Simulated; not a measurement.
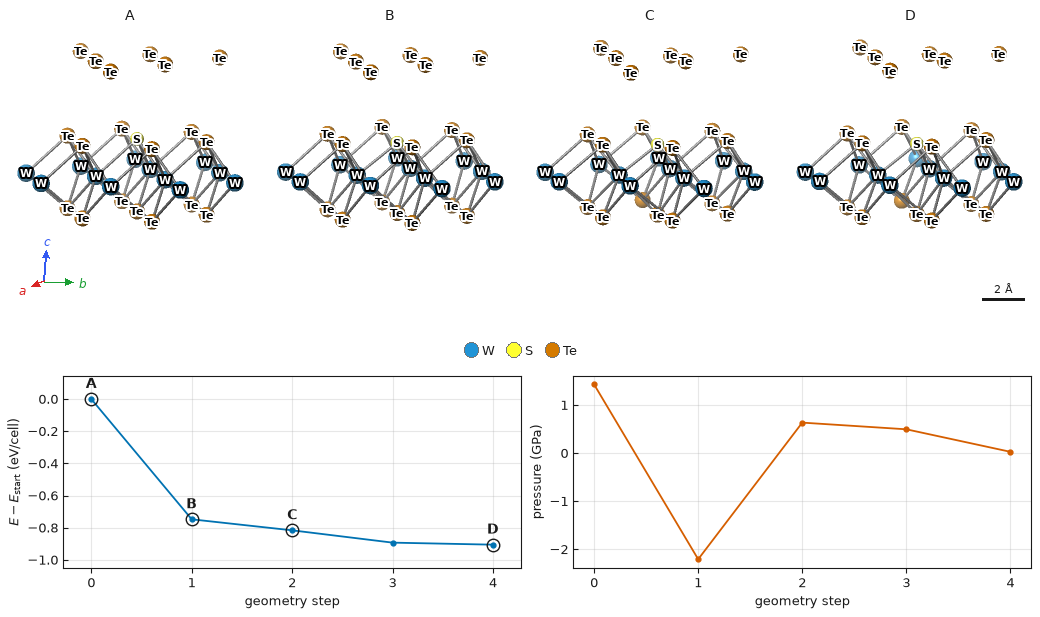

Frames of a relaxation of crystalline Te5W3S (set up in Cm), marked on the history of the run. A ball-and-stick model of the atoms within 5.8 Å of the atom that moves most (axes of the conventional cell (2 times the calculation's cell)), seen slightly off an axis. Lengths and directions refer to the drawn axes.

Case: 5 of 6 S sites taken by Te, cell and atoms relaxed.

Method: DFT r2SCAN, scalar-relativistic, plane waves, PAW. Set-up: plane-wave cutoff 500 eV; k-point mesh 6 × 6 × 4; occupations gaussian; smearing width 0.02 eV; no spin polarisation; cell and atoms relaxed; force threshold 0.015 eV/Å; at most 60 steps.

> What happens along the run?

The run was cut off at its time limit before it had confirmed the relaxation, so the last structure need not be the relaxed one. The S atom moves most relative to the cell: 0.28 Å along [−1 0 −3]. Largest moves by element: S 0.28 Å, W 0.12 Å, Te 0.10 Å. Cell: a 6.062 → 6.055 Å (−0.1 %), b 10.499 → 10.482 Å (−0.2 %), c 7.588 → 7.709 Å (+1.6 %), β 105.4° → 104.5°. Volume +1.8 %. Near-neighbour distances that change, for instance: S–W 2.675 → 2.406 Å, Te–W 2.675 → 2.742 Å, Te–W 2.675 → 2.720 Å. Bond angles that change, for instance: W–Te–W 81.7° → 74.9°, W–S–W 81.7° → 86.9°, S–W–Te 81.7° → 85.7°. The space group stays Cm (No. 8). The energy falls by 0.905 eV per cell of the calculation in 4 geometry steps. The largest force component goes from 3 to 0.018 eV/Å. The pressure goes from 1.43 to 0.03 GPa. From step 0 to 1: the S atom moves most (0.20 Å), volume +0.9 %, energy −0.748 eV per cell of the calculation. From step 1 to 2: Te atoms move most (0.13 Å), volume +1.3 %, energy −68.5 meV per cell of the calculation. From step 2 to 4: a W atom moves most (0.05 Å), volume −0.4 %, energy −89.2 meV per cell of the calculation.

```json
{"step": "0", "E − E(0), meV/atom": "0.00", "largest force component, eV/Å": "2.9582", "pressure, GPa": "1.43", "volume, Å³/atom": "25.861"}
{"step": "1", "E − E(0), meV/atom": "-83.08", "largest force component, eV/Å": "1.0198", "pressure, GPa": "-2.21", "volume, Å³/atom": "26.097"}
{"step": "2", "E − E(0), meV/atom": "-90.68", "largest force component, eV/Å": "1.2376", "pressure, GPa": "0.64", "volume, Å³/atom": "26.429"}
{"step": "3", "E − E(0), meV/atom": "-99.19", "largest force component, eV/Å": "0.1373", "pressure, GPa": "0.50", "volume, Å³/atom": "26.244"}
{"step": "4", "E − E(0), meV/atom": "-100.59", "largest force component, eV/Å": "0.0184", "pressure, GPa": "0.03", "volume, Å³/atom": "26.315"}
```

Limits of the set-up: layers or molecules are held without a dispersion correction, so any spacing between them is unreliable.

The r2SCAN cell relaxation behind this (9 atoms in its input) was stopped at its time limit after 7.1 min of wall time on 2 threads of Intel Xeon Platinum 8488C (Sapphire Rapids), with a peak memory of 1.4 GiB. The command was `dft run input.yaml --threads 2 --pin off --max-ram 5120MiB --backend cpu --events-out ev --progress --plain --runs-dir out`. The host was shared with other jobs. The program was a development build.
